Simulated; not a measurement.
```yaml
crystal:
  lattice:
    - [5.75817, 0.00000, 0.00000]
    - [0.00000, 5.75817, 0.00000]
    - [0.00000, 0.00000, 5.75817]
  atoms:
    - { symbol: Sr, position: [0.00000, 0.00000, 0.00000] }
    - { symbol: Sr, position: [0.50000, 0.50000, 0.00000] }
    - { symbol: Sr, position: [0.50000, 0.00000, 0.50000] }
    - { symbol: Sr, position: [0.00000, 0.50000, 0.50000] }
    - { symbol: F, position: [0.25000, 0.25000, 0.25000] }
    - { symbol: F, position: [0.75000, 0.75000, 0.25000] }
    - { symbol: F, position: [0.75000, 0.25000, 0.75000] }
    - { symbol: F, position: [0.25000, 0.75000, 0.75000] }
    - { symbol: F, position: [0.75000, 0.25000, 0.25000] }
    - { symbol: F, position: [0.25000, 0.75000, 0.25000] }
    - { symbol: F, position: [0.25000, 0.25000, 0.75000] }
    - { symbol: F, position: [0.75000, 0.75000, 0.75000] }
```

Space group Fm-3m.

Level of theory: DFT, PBEsol, PAW with the program's default frozen-core files, scalar-relativistic; relaxation of cell and atoms.

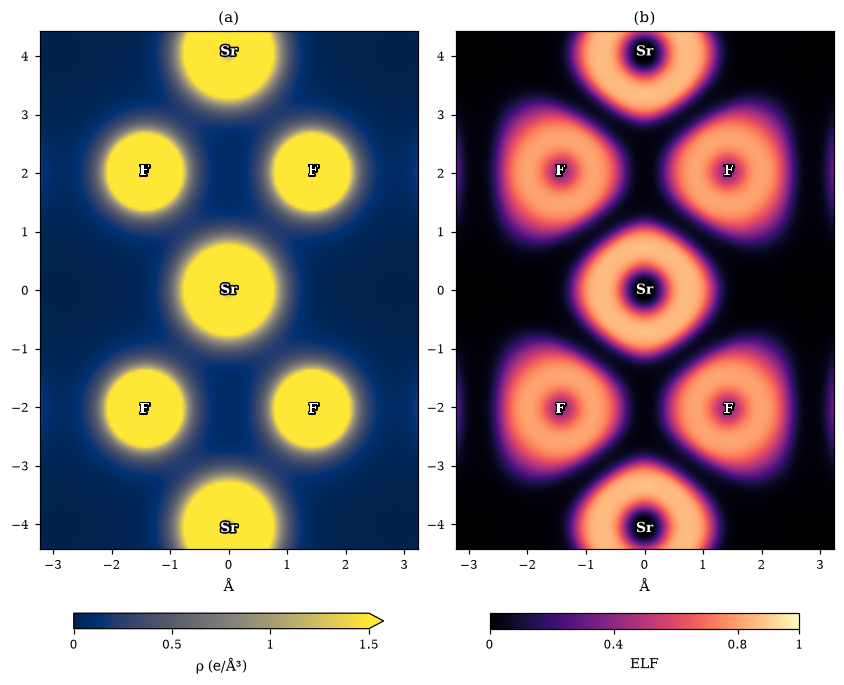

SrF$_{2}$. (a) valence electron density; (b) electron localisation function on the (101) plane of the conventional cell.

Core electrons are frozen (PAW), and the valence fields are smoothed inside the atomic spheres.

Interpret the plot.

Answer. Atoms in the plane: Sr and F.
Sr–F (2.49 Å): the density is about 0.24 e/Å³ at the midpoint; the ELF is about 0.10 at the midpoint: a largely ionic contact.
Between the atoms the lowest density in this plane is 0.005 e/Å³.
The features right at Sr lie inside the PAW spheres, where the map follows smoothed inner orbitals and isn't to be read closely.

Cost: the PBEsol relaxation behind this (3 atoms in its input) needed 4.1 s of wall time on 2 threads of Intel Xeon Platinum 8488C (Sapphire Rapids), with a peak memory of 0.37 GiB. Command: `dft run input.yaml --threads 2 --pin off --max-ram 6144MiB --backend cpu --events-out ev --progress --plain --runs-dir out`. The host was shared, and the program was a development build.
